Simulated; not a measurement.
CsGeBr3, space group R3m:H (No. 160), a = 7.939 Å, b = 7.939 Å, c = 10.005 Å, α = 90.00°, β = 90.00°, γ = 120.00°

| site | Wyckoff | x | y | z |
| --- | --- | --- | --- | --- |
| Cs | 3a | 0.3333 | 0.6667 | 0.6680 |
| Ge | 3a | 0.3333 | 0.6667 | 0.1437 |
| Br | 9b | 0.0155 | 0.5077 | 0.0132 |

The structure is a calculation's input; it may be strained or unrelaxed.

Describe the coordination of Cs.

CsBr12: a slightly distorted cuboctahedron (coordination number 12, S = 0.10; next best icosahedron, S = 5.4). Bonds: 6 × Cs–Br 3.97 Å, 3 × Cs–Br 4.01 Å and 3 × Cs–Br 4.09 Å. The next neighbour, not counted, lies at 4.76 Å.

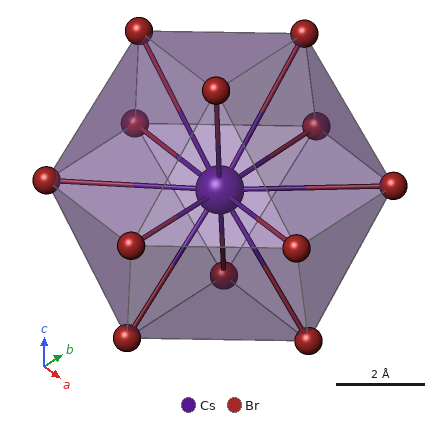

The polyhedron about Cs. The shape measure S (0 to 100) is the computed least-squares distance from an ideal polyhedron; S = 0 means ideal.

The PBE single point behind this (5 atoms in its input) took 15 s of wall time on one thread (processor not recorded). The program was a development build.
